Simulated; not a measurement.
Consider B₂Ru.

```
B Ru
1.0
     0.00000    2.87324    0.00000
     4.65836    0.00000    0.00000
     0.00000    0.00000   -4.05663
B Ru
4 2
Direct
  0.00000 0.80900 0.36100
  0.00000 0.19100 0.36100
  0.50000 0.30900 0.63900
  0.50000 0.69100 0.63900
  0.00000 0.00000 0.84920
  0.50000 0.50000 0.15080
```

Space group Pmmn; not relaxed (largest force 0.4 eV/Å); computed without spin polarisation.

These are results of an electronic-structure code, DFT, PAW plane waves, PBE, not measurements.

Predict the electron localisation function between the atoms.

Answer. B–B (1.78 Å): the ELF peaks at about 0.85 between the atoms.
B–Ru (2.17 Å): the ELF peaks at about 0.65 in the valence shell of B, 0.7 Å from its nucleus, and is about 0.25 at the midpoint.
B–B (1.91 Å): the ELF peaks at about 0.80 between the atoms.

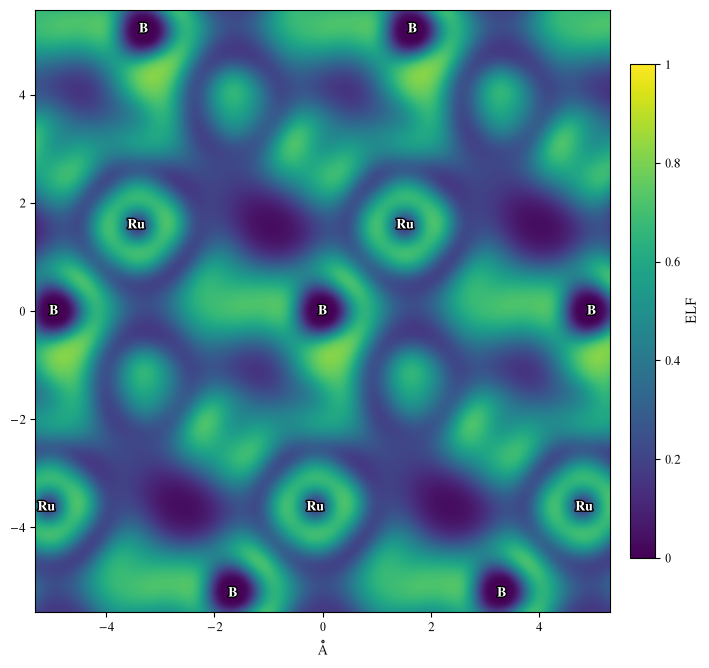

Computed electron localisation function on the (111) plane of the conventional cell. Atoms just off the plane (B, 0.6 Å away and Ru, 0.7 Å away) can leave unmarked features too.

In a PAW calculation such maps are meaningful between the atoms, not at the nuclei.

The run behind this (6 atoms in its input) needed 86 s (wall time) on one thread (processor not recorded). The program was a development build.
